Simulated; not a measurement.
# Nudged elastic band, with input and output: Al₇P₈ (part 2 of 2)

Al₇P₈ (defect cell, 15 atoms in the cell); DFT with PBE, PAW plane waves, no spin polarisation; cutoff 420 eV, 2×2×2 k-mesh, Gaussian smearing of 0.1 eV. The structure derives from an entry of the Crystallography Open Database.

Geometry of the input (Å; fractional positions):
```
0.0000  5.4592  5.4592
5.4592  0.0000  5.4592
5.4592  5.4592  0.0000
Al 0.0008  -0.0034  0.0008
P  0.1215  0.1294  0.1281
Al 0.0027  0.0046  0.4943
P  0.1214  0.1269  0.6266
P  0.1160  0.6321  0.1190
Al -0.0035  0.5035  0.5012
P  0.1223  0.6275  0.6195
Al 0.4986  -0.0028  0.0005
P  0.6250  0.1235  0.1280
Al 0.4998  -0.0076  0.5043
P  0.6264  0.1257  0.6197
Al 0.4986  0.5016  0.0062
P  0.6212  0.6263  0.1276
Al 0.4998  0.4945  0.5057
P  0.6205  0.6244  0.6275
```

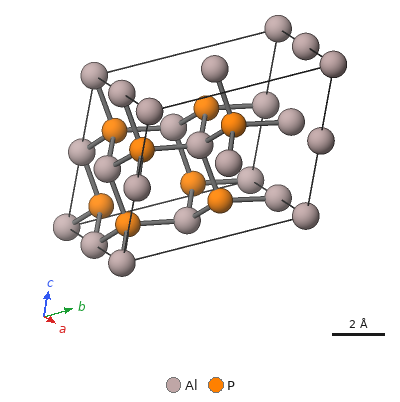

Fig. 1: The starting structure (ball-and-stick view of the cell of the calculation, seen slightly off an axis).

The program's output, continued
```
NEB iter  17: max|band force component| = 6.660e-1 eV/Å  barrier→ = 0.1500 eV  barrier← = 0.1499 eV  CI = image 3  Δτ_max = 0.0979 Å  (22 SCF iters)
NEB image 1
SCF 62 converged in 6 iterations: F = -9813.724150 eV  dr2 = 2.58e-8
NEB image 2
SCF 63 converged in 8 iterations: F = -9813.166023 eV  dr2 = 1.58e-8
NEB image 3
SCF 64 converged in 7 iterations: F = -9812.735055 eV  dr2 = 1.87e-8
NEB iter  18: max|band force component| = 2.963e-1 eV/Å  barrier→ = 0.1933 eV  barrier← = 0.1932 eV  CI = image 3  Δτ_max = 0.1914 Å  (21 SCF iters)
NEB image 1
SCF 65 converged in 7 iterations: F = -9813.657572 eV  dr2 = 5.55e-9
NEB image 2
SCF 66 converged in 8 iterations: F = -9813.169147 eV  dr2 = 2.44e-8
NEB image 3
SCF 67 converged in 7 iterations: F = -9812.656406 eV  dr2 = 3.47e-8
NEB iter  19: max|band force component| = 2.327e-1 eV/Å  barrier→ = 0.2719 eV  barrier← = 0.2719 eV  CI = image 3  Δτ_max = 0.1944 Å  (22 SCF iters)
NEB image 1
SCF 68 converged in 7 iterations: F = -9813.571055 eV  dr2 = 1.59e-8
NEB image 2
SCF 69 converged in 7 iterations: F = -9813.190274 eV  dr2 = 8.20e-8
NEB image 3
SCF 70 converged in 7 iterations: F = -9812.632878 eV  dr2 = 4.26e-8
NEB iter  20: max|band force component| = 1.975e-1 eV/Å  barrier→ = 0.2955 eV  barrier← = 0.2954 eV  CI = image 3  Δτ_max = 0.1081 Å  (21 SCF iters)
NEB image 1
SCF 71 converged in 6 iterations: F = -9813.520671 eV  dr2 = 2.89e-8
NEB image 2
SCF 72 converged in 7 iterations: F = -9813.197562 eV  dr2 = 5.64e-8
NEB image 3
SCF 73 converged in 7 iterations: F = -9812.644547 eV  dr2 = 1.84e-8
NEB iter  21: max|band force component| = 2.539e-1 eV/Å  barrier→ = 0.2838 eV  barrier← = 0.2837 eV  CI = image 3  Δτ_max = 0.0543 Å  (20 SCF iters)
NEB image 1
SCF 74 converged in 5 iterations: F = -9813.506658 eV  dr2 = 6.42e-8
NEB image 2
SCF 75 converged in 6 iterations: F = -9813.198381 eV  dr2 = 4.57e-8
NEB image 3
SCF 76 converged in 6 iterations: F = -9812.652302 eV  dr2 = 2.37e-8
NEB iter  22: max|band force component| = 2.805e-1 eV/Å  barrier→ = 0.2760 eV  barrier← = 0.2760 eV  CI = image 3  Δτ_max = 0.1092 Å  (17 SCF iters)
NEB image 1
SCF 77 converged in 6 iterations: F = -9813.475449 eV  dr2 = 1.52e-8
NEB image 2
SCF 78 converged in 7 iterations: F = -9813.195936 eV  dr2 = 1.04e-8
NEB image 3
SCF 79 converged in 7 iterations: F = -9812.668781 eV  dr2 = 2.10e-8
NEB iter  23: max|band force component| = 3.356e-1 eV/Å  barrier→ = 0.2596 eV  barrier← = 0.2595 eV  CI = image 3  Δτ_max = 0.2000 Å  (20 SCF iters)
NEB image 1
SCF 80 converged in 6 iterations: F = -9813.418820 eV  dr2 = 5.59e-8
NEB image 2
SCF 81 converged in 7 iterations: F = -9813.184840 eV  dr2 = 2.43e-8
NEB image 3
SCF 82 converged in 8 iterations: F = -9812.630563 eV  dr2 = 4.74e-9
NEB iter  24: max|band force component| = 4.135e-1 eV/Å  barrier→ = 0.2978 eV  barrier← = 0.2977 eV  CI = image 3  Δτ_max = 0.1920 Å  (21 SCF iters)
NEB image 1
SCF 83 converged in 5 iterations: F = -9813.431401 eV  dr2 = 3.34e-8
NEB image 2
SCF 84 converged in 6 iterations: F = -9813.187757 eV  dr2 = 2.38e-8
NEB image 3
SCF 85 converged in 7 iterations: F = -9812.478888 eV  dr2 = 3.74e-8
NEB iter  25: max|band force component| = 3.472e-1 eV/Å  barrier→ = 0.4494 eV  barrier← = 0.4494 eV  CI = image 3  Δτ_max = 0.0954 Å  (18 SCF iters)
NEB image 1
SCF 86 converged in 6 iterations: F = -9813.467755 eV  dr2 = 1.31e-8
NEB image 2
SCF 87 converged in 7 iterations: F = -9813.195506 eV  dr2 = 1.24e-8
NEB image 3
SCF 88 converged in 7 iterations: F = -9812.534215 eV  dr2 = 4.15e-8
NEB iter  26: max|band force component| = 1.577e-1 eV/Å  barrier→ = 0.3941 eV  barrier← = 0.3941 eV  CI = image 3  Δτ_max = 0.1870 Å  (20 SCF iters)
NEB image 1
preconditioner: auto → Resta (q_TF=auto, 2.064 Å⁻¹)  ε∞=4.8  [insulator: Δε(μ)=0.403 eV  Ē_g=8.200 eV  σ=0.100 eV  W_gap=1.00  n_scr=58 (ndim 8)  ℏωp=16.1 eV  f_vac=0.005  D(μ)=0.05/eV (n_scr^D=0)  ε∞_Penn≈4.8]
SCF 89 converged in 7 iterations: F = -9813.526534 eV  dr2 = 6.02e-9
NEB image 2
preconditioner: auto → Resta (q_TF=auto, 2.064 Å⁻¹)  ε∞=4.9  [insulator: Δε(μ)=0.213 eV  Ē_g=8.161 eV  σ=0.100 eV  W_gap=0.86  n_scr=58 (ndim 8)  ℏωp=16.1 eV  f_vac=0.000  D(μ)=1.27/eV (n_scr^D=0)  ε∞_Penn≈4.9]
SCF 90 converged in 7 iterations: F = -9813.198565 eV  dr2 = 3.22e-8
NEB image 3
iter 1 solved again at ethr=1.01e-4 eV; its pass at ethr=3.10e-3 eV (dr2=6.17e-2 eV) is discarded
SCF iter   1: F=—  HF=-9812.584882 eV  |F-HF|=—  |Δ(HF+E_count)|=         —  Δρ=4.31e-3  dr2=6.53e-2  ethr=1.01e-4  ⟨swp⟩=4.5  Hψ=2287  notcnv=0  defer=1
preconditioner: auto → Resta (q_TF=auto, 2.064 Å⁻¹)  ε∞=4.9  [insulator: Δε(μ)=0.116 eV  Ē_g=8.152 eV  σ=0.100 eV  W_gap=0.59  n_scr=58 (ndim 8)  ℏωp=16.1 eV  f_vac=0.000  D(μ)=5.05/eV (n_scr^D=26)  ε∞_Penn≈4.9]
SCF iter   2: F=—  HF=-9812.578973 eV  |F-HF|=—  |Δ(HF+E_count)|=   5.91e-3  Δρ=2.38e-3  dr2=1.76e-2  ethr=1.01e-4  ⟨swp⟩=1.2  Hψ=395  notcnv=0  defer=1
SCF iter   3: F=—  HF=-9812.579416 eV  |F-HF|=—  |Δ(HF+E_count)|=   4.43e-4  Δρ=3.28e-4  dr2=5.52e-4  ethr=2.88e-5  ⟨swp⟩=2.4  Hψ=567  notcnv=0  defer=1
SCF iter   4: F=—  HF=-9812.579508 eV  |F-HF|=—  |Δ(HF+E_count)|=   9.17e-5  Δρ=1.17e-4  dr2=9.54e-5  ethr=9.06e-7  ⟨swp⟩=2.2  Hψ=638  notcnv=0  defer=1
SCF iter   5: F=—  HF=-9812.579471 eV  |F-HF|=—  |Δ(HF+E_count)|=   3.69e-5  Δρ=2.59e-5  dr2=3.74e-6  ethr=1.56e-7  ⟨swp⟩=2.2  Hψ=552  notcnv=0  defer=1
SCF iter   6: F=—  HF=-9812.579474 eV  |F-HF|=—  |Δ(HF+E_count)|=   2.83e-6  Δρ=6.75e-6  dr2=2.43e-7  ethr=6.14e-9  ⟨swp⟩=2.0  Hψ=591  notcnv=0  defer=1
SCF iter   7: F=-9812.579474 eV  HF=-9812.579474 eV  |F-HF|=7.91e-9  |Δ(HF+E_count)|=   2.17e-7  Δρ=1.65e-6  dr2=1.92e-8  ethr=1.64e-10  ⟨swp⟩=5.0  Hψ=1282  notcnv=0
SCF 91 converged in 7 iterations: F = -9812.579474 eV  dr2 = 1.92e-8
NEB image 1
NSCF: frozen V_eff on 8 k-points
NEB image 2
NSCF: frozen V_eff on 8 k-points
NEB image 3
NSCF: frozen V_eff on 8 k-points
the band table was solved once a step of the walk had ended and its energy, with any forces and stress, was formed, with the checks that follow a solve (2197 applications of the Hamiltonian). They found nothing against the state; the energy, forces and stress were not computed again (output.eigenvalues in the input reference)
NEB iter  27: max|band force component| = 5.584e-2 eV/Å  barrier→ = 0.3489 eV  barrier← = 0.3488 eV  CI = image 3  Δτ_max = 0.0000 Å  (21 SCF iters)
```

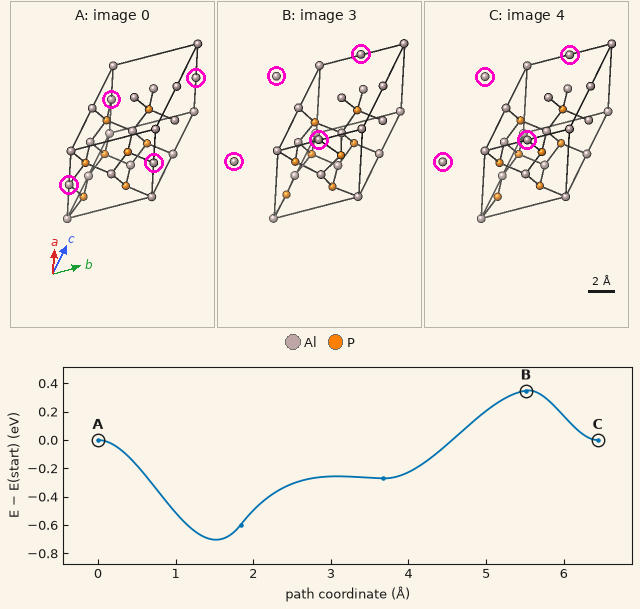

Fig. 2: Images of the last band (counted from 0; ball-and-stick, reduced simulation cell, seen at an oblique angle), with the moving atom and its periodic copies ringed, above the energy along the path; the line is a cubic interpolation that uses the forces. The highest image is number 3, 0.349 eV above the start and 0.349 eV above the end (the climbing image); start and end have the same energy. The path is 6.44 Å long, and Al8 moves most (3.86 Å). The band converged in 27 iterations.

```
WARN: NEB end point (image 0): the path dips 0.598199 eV below it before the top, so the barrier from the dip is that much higher. The path crosses a lower well, or the end point is a saddle point, which neb.relax_end_points tests for
WARN: NEB: the barrier is in doubt: the path turns back at the climbing image. Check it with more images (neb.images), a lower neb.f_tol or relaxed end points
SCF converged after 7 iterations
Free energy (F): -9812.579474 eV
Harris-Foulkes:  -9812.579474 eV  (|F-HF|=7.91e-9)
Internal energy: -9812.556647 eV  (E = F + TS)
E sigma→0 (E₀):  -9812.568061 eV
Entropy (-TS):   -0.022827 eV (-1.522 meV/atom)
Fermi energy:    4.917779 eV
--- Per-component energies (eV) ---
  E_band       = 5.641375
  E_kinetic    = 716.610564
  E_local      = -699.011395  (includes V_loc(G=0)·N_el)
  E_nonlocal   = 344.961276
  E_hartree    = 206.250763
  E_xc         = -765.880758
  E_vxc        = -682.751177  (∫ρ·V_xc dr)
  E_paw        = -7827.165493  (= ΣΔE_a)
  E_vpaw       = -86.669600  (= ΣTr[D̂ρ^β])
  E_aug_tail   = 0.000011  (compensation charges beyond the density's cutoff)
  E_ewald      = -1788.321615
  E_smearing   = -0.022827  (= −TS)
  E_closure    = 0.000000  (closes the sum)
  Σ components = -9812.579474   (vs F -9812.579474, Δ=0.00e0)
--- Forces (eV/Å), atoms counted from 1 ---
  atom   1  Al     0.00722698     0.01186130     0.00993462
  atom   2  P     -0.03484813     0.03407721     0.01805867
  atom   3  Al    -0.01163678    -0.00764449     0.00969122
  atom   4  P     -0.00692487     0.00662048     0.00327356
  atom   5  P     -0.02383938     0.03529253     0.02189462
  atom   6  Al     0.00332453    -0.00319278    -0.00778840
  atom   7  P     -0.03496104     0.02388201     0.02158058
  atom   8  Al     0.08798857    -0.08826525     0.01692746
  atom   9  P      0.01728163     0.01847252    -0.01098484
  atom  10  Al     0.00213910    -0.00215544    -0.01078398
  atom  11  P     -0.01798973    -0.01676925    -0.01167283
  atom  12  Al     0.00521748     0.00414007     0.00843478
  atom  13  P      0.00120645    -0.00104676    -0.07146336
  atom  14  Al    -0.00403278    -0.00556143     0.00871658
  atom  15  P      0.00982334    -0.00968317    -0.00583264
  max |Σ_I F_I| component: 2.75e-5 eV/Å
--- Band table (eV; the first three rows and the last of 8) ---
  k-point 0: bands = ["-6.8996", "-5.3163", "-5.2900", "-5.2088", "-5.1466", "-4.6725", "-4.5628", "-4.3635", "-1.0377", "-0.9704", "-0.9288", "-0.8039", "-0.7478", "-0.6904", "1.1116", "2.3079", "2.4590", "2.4718", "2.6846", "2.6870", "2.7759", "3.5613", "3.6482", "3.6734", "3.8266", "3.9514", "4.0222", "4.1688", "4.2724", "4.7952", "5.2176", "5.3923", "6.1996", "6.4522", "6.5415", "6.6834", "7.0474", "7.3568", "7.3998", "7.4798", "7.6959", "7.7647", "8.8602", "9.0886", "9.0917", "9.2806"]
  k-point 1: bands = ["-6.3722", "-6.1505", "-5.2002", "-5.0887", "-5.0726", "-4.9640", "-4.6437", "-4.6138", "-0.6141", "-0.4589", "-0.3558", "-0.2567", "-0.1517", "0.7868", "1.3422", "1.5598", "1.6374", "1.8337", "2.0051", "2.1456", "2.3112", "2.8619", "2.9555", "3.0126", "3.1122", "3.4230", "3.7096", "3.7932", "4.0022", "4.0426", "4.8543", "5.2225", "6.6850", "7.1182", "7.3544", "7.4414", "7.7005", "7.9032", "8.1035", "8.4344", "9.4088", "9.5960", "9.6703", "9.7424", "9.8662", "10.0645"]
  k-point 2: bands = ["-6.3422", "-6.1538", "-5.1612", "-5.1417", "-5.1256", "-4.9437", "-4.8172", "-4.4376", "-0.6195", "-0.4383", "-0.4309", "-0.1459", "-0.0223", "0.9494", "1.3694", "1.5159", "1.7153", "1.8347", "1.8637", "1.9586", "2.3702", "2.8448", "2.8547", "2.9375", "3.0828", "3.2820", "3.4305", "3.4863", "4.0155", "4.3520", "5.0415", "5.2044", "7.2249", "7.2396", "7.4830", "7.5872", "7.6894", "7.7780", "7.9817", "8.9576", "9.3350", "9.6222", "9.6840", "9.7026", "9.8104", "10.1062"]
  k-point 7: bands = ["-6.3718", "-6.1510", "-5.2001", "-5.0887", "-5.0726", "-4.9644", "-4.6433", "-4.6139", "-0.6136", "-0.4588", "-0.3555", "-0.2577", "-0.1520", "0.7879", "1.3421", "1.5594", "1.6375", "1.8340", "2.0043", "2.1459", "2.3113", "2.8629", "2.9563", "3.0122", "3.1111", "3.4232", "3.7091", "3.7917", "4.0028", "4.0430", "4.8542", "5.2225", "6.6849", "7.1198", "7.3541", "7.4403", "7.7007", "7.9031", "8.1047", "8.4357", "9.4078", "9.5964", "9.6675", "9.7433", "9.8640", "10.0646"]
this run last wrote the band of iteration 27 to [file]
--- NEB band (5 images, 27 band iterations, 606 SCF iterations, 36 more in tests of the images' electronic states and relaxations of end points) ---
  forward barrier  = 0.348861 eV
  backward barrier = 0.348791 eV
  lagrangian_above_aufbau_ev (what the smearing adds, to first order; not taken off the barriers): saddle image -0.008086 eV, end points -0.026564 and -0.025727 eV
  climbing image's point = of an order that was not read
  energies are F+E_penalty+E_count in eV, relative to image 0
  image     s (Å)  Δ vs image 0  max|band force component| (eV/Å)
      0    0.0000      0.000000                                 —
      1    1.8390     -0.598199                          2.233e-2
      2    3.6778     -0.270230                          3.203e-2
  *   3    5.5163      0.348861                          5.584e-2
      4    6.4362      0.000070                                 —
  climbing-image geometry (image 3):
  cell:  # Å, volume = 325.3910 Å³
    - [0.0, 5.459152, 5.459152]
    - [5.459152, 0.0, 5.459152]
    - [5.459152, 5.459152, 0.0]
  atoms:
    - { symbol: Al, position: [0.003068612710374609, -0.009321826498893071, 0.0014950493623233077] }
    - { symbol: P, position: [0.1658978069118881, 0.07309257993918379, 0.13047460806517697] }
    - { symbol: Al, position: [0.003210890805879424, -0.009391358465824357, 0.5046845924958947] }
    - { symbol: P, position: [0.12243872874883609, 0.12433714696653674, 0.6266020365164884] }
    - { symbol: P, position: [0.09989044868853786, 0.6168612893991683, 0.13622465799951883] }
    - { symbol: Al, position: [-0.020724692548462653, 0.4994572920067851, 0.5105661063496428] }
    - { symbol: P, position: [0.09993819231650852, 0.61680781973255, 0.6469078932508056] }
    - { symbol: Al, position: [0.9901056831643442, -0.5263312527248487, 0.018065046247450034] }
    - { symbol: P, position: [0.6363306600539536, 0.16105888546789102, 0.1204511073052032] }
    - { symbol: Al, position: [0.49696873274696474, 0.015553586961914334, 0.49359781618157417] }
    - { symbol: P, position: [0.6365577566781064, 0.16116603958475773, 0.5815130858980964] }
    - { symbol: Al, position: [0.4741714214638782, 0.5315677045202276, 0.0029492703898167383] }
    - { symbol: P, position: [0.5593249743938261, 0.7060954619472654, 0.11718543209005972] }
    - { symbol: Al, position: [0.4742012975552267, 0.5316153583038825, 0.4910995327558617] }
    - { symbol: P, position: [0.6044948513101384, 0.6420052528594026, 0.6266754600920873] }
```

The last band as extended XYZ (Å, eV, eV/Å)
```
15
Lattice="0.0000 5.4592 5.4592 5.4592 0.0000 5.4592 5.4592 5.4592 0.0000" Properties=species:S:1:pos:R:3:forces:R:3 image=0 energy=-9812.92834
Al    0.0047   -0.0152   -0.0091   -0.0011  -0.0018  -0.0020
P     1.3665    1.3592    1.3559    0.0039   0.0033  -0.0031
Al    2.7454    2.7216   -0.0048   -0.0036  -0.0001   0.0000
P     4.0997    4.0895    1.3576   -0.0022  -0.0025  -0.0009
P     4.0993    1.3547    4.0823    0.0029   0.0031   0.0044
Al    5.4628    2.7206    2.7102    0.0010   0.0006   0.0019
P     6.8199    4.0792    4.0953    0.0031   0.0009  -0.0034
Al    0.0068    2.7238    2.7325   -0.0001  -0.0049   0.0037
P     1.3717    4.0896    4.0862    0.0015  -0.0038   0.0021
Al    2.7352    5.4525    2.7218    0.0033   0.0045  -0.0011
P     4.0986    6.8179    4.0859    0.0019   0.0017  -0.0011
Al    2.7289    2.7219    5.4469   -0.0031   0.0006  -0.0002
P     4.1075    4.0825    6.8094   -0.0039   0.0026   0.0012
Al    5.4655    5.4672    5.4525   -0.0018  -0.0038  -0.0038
P     6.8336    6.8191    6.8159   -0.0016  -0.0003   0.0023
15
Lattice="0.0000 5.4592 5.4592 5.4592 0.0000 5.4592 5.4592 5.4592 0.0000" Properties=species:S:1:pos:R:3:forces:R:3 image=1 energy=-9813.52653
Al   -0.1659    0.1818    0.1243    0.0005  -0.0682  -0.0605
P     0.6814    2.0479    1.3570    0.2591  -0.2593  -0.0715
Al    2.5466    2.8949    0.1221    0.0694  -0.0016  -0.0577
P     4.0733    4.1137    1.5014   -0.0451   0.0471  -0.0387
P     3.9888    1.0689    3.7766   -0.0124   0.1191   0.1213
Al    5.5430    2.6458    2.6389   -0.0722   0.0736   0.0572
P     7.1229    4.2018    3.7738   -0.1276   0.0043   0.1195
Al   -0.5068    3.2344    3.2288    0.4351  -0.4342  -0.1488
P     1.3385    4.2342    4.3739   -0.0389  -0.0347  -0.1123
Al    2.7106    5.4753    2.8675   -0.0244   0.0251  -0.0280
P     3.9526    6.8476    4.3728    0.0344   0.0400  -0.1117
Al    2.7776    2.4999    5.2329   -0.0612   0.1132   0.0762
P     4.6011    3.5854    6.3848   -0.2485   0.2512   0.1393
Al    5.6869    5.4073    5.2304   -0.1139   0.0653   0.0800
P     6.9178    6.7259    6.7588   -0.0542   0.0591   0.0355
15
Lattice="0.0000 5.4592 5.4592 5.4592 0.0000 5.4592 5.4592 5.4592 0.0000" Properties=species:S:1:pos:R:3:forces:R:3 image=2 energy=-9813.19857
Al    0.0249    0.2210    0.1528   -0.0066  -0.0018  -0.0007
P     0.7369    1.9915    1.6088    0.0391  -0.0391  -0.0135
Al    2.5074    2.7033    0.1528    0.0018   0.0073  -0.0010
P     4.1155    4.0720    1.3431    0.0018  -0.0019  -0.0117
P     4.1700    1.1831    3.8433    0.0126   0.0318   0.0041
Al    5.5661    2.6214    2.5479   -0.0084   0.0088   0.0208
P     7.0044    4.0174    3.8434   -0.0316  -0.0127   0.0040
Al   -1.7316    4.4599    3.0759    0.0038  -0.0041  -0.0099
P     1.4816    4.2873    4.3504   -0.0183  -0.0052   0.0058
Al    2.7695    5.4182    2.7270    0.0108  -0.0109  -0.0105
P     3.9006    6.7064    4.3500    0.0049   0.0182   0.0064
Al    2.8228    2.5698    5.2686    0.0270   0.0038   0.0000
P     4.6650    3.5227    6.5382   -0.0269   0.0266  -0.0030
Al    5.6178    5.3649    5.2685   -0.0035  -0.0270  -0.0001
P     6.9401    6.7066    6.6790   -0.0064   0.0064   0.0095
15
Lattice="0.0000 5.4592 5.4592 5.4592 0.0000 5.4592 5.4592 5.4592 0.0000" Properties=species:S:1:pos:R:3:forces:R:3 image=3 energy=-9812.57947
Al   -0.0427    0.0249   -0.0341    0.0072   0.0119   0.0099
P     1.1113    1.6179    1.3047   -0.0348   0.0341   0.0181
Al    2.7039    2.7727   -0.0337   -0.0116  -0.0076   0.0097
P     4.0995    4.0891    1.3472   -0.0069   0.0066   0.0033
P     4.1112    1.2890    3.9129   -0.0238   0.0353   0.0219
Al    5.5139    2.6741    2.6135    0.0033  -0.0032  -0.0078
P     6.8988    4.0771    3.9128   -0.0350   0.0239   0.0216
Al   -2.7747    5.5038    2.5318    0.0880  -0.0883   0.0169
P     1.5368    4.1314    4.3531    0.0173   0.0185  -0.0110
Al    2.7795    5.4077    2.7979    0.0021  -0.0022  -0.0108
P     4.0544    6.6496    4.3549   -0.0180  -0.0168  -0.0117
Al    2.9180    2.6047    5.4905    0.0052   0.0041   0.0084
P     4.4944    3.6932    6.9081    0.0012  -0.0010  -0.0715
Al    5.5832    5.2697    5.4909   -0.0040  -0.0056   0.0087
P     6.9259    6.7211    6.8048    0.0098  -0.0097  -0.0058
15
Lattice="0.0000 5.4592 5.4592 5.4592 0.0000 5.4592 5.4592 5.4592 0.0000" Properties=species:S:1:pos:R:3:forces:R:3 image=4 energy=-9812.92827
Al    0.0018   -0.0071   -0.0090    0.0023   0.0006   0.0014
P     1.3790    1.3542    1.3551   -0.0039   0.0002   0.0009
Al    2.7326    2.7382   -0.0064    0.0040  -0.0035   0.0003
P     4.1045    4.0884    1.3560   -0.0015  -0.0024  -0.0022
P     4.1041    1.3563    4.0863   -0.0027   0.0026   0.0022
Al    5.4650    2.7223    2.7222    0.0032  -0.0001  -0.0036
P     6.8256    4.0892    4.0864    0.0013   0.0016  -0.0007
Al   -2.7210    5.4496    2.7327   -0.0047   0.0047   0.0090
P     1.3828    4.0906    4.0906   -0.0028  -0.0029   0.0032
Al    2.7353    5.4527    2.7061   -0.0048   0.0022   0.0018
P     4.0872    6.8104    4.0949    0.0065   0.0030  -0.0038
Al    2.7414    2.7109    5.4545   -0.0064   0.0001  -0.0055
P     4.1017    4.0828    6.8230    0.0029  -0.0035  -0.0090
Al    5.4689    5.4498    5.4542    0.0070   0.0034   0.0049
P     6.8269    6.8184    6.8141   -0.0006  -0.0062   0.0011
```

Key numbers

- outcome: converged
- highest image above the start: 0.349 eV
- highest image above the end: 0.349 eV
- electrons treated: 61
- wall time: 3.7 min (CPU time 10 min)
- peak memory: 1.1 GiB

Notes

The k-point mesh may be coarse for a cell of this size, so the results may not be converged. Whether the highest image is a saddle point, and of what order, was not checked.

Hardware used: 4 threads of Arm Neoverse V1. The host was shared, and the program was a development build.
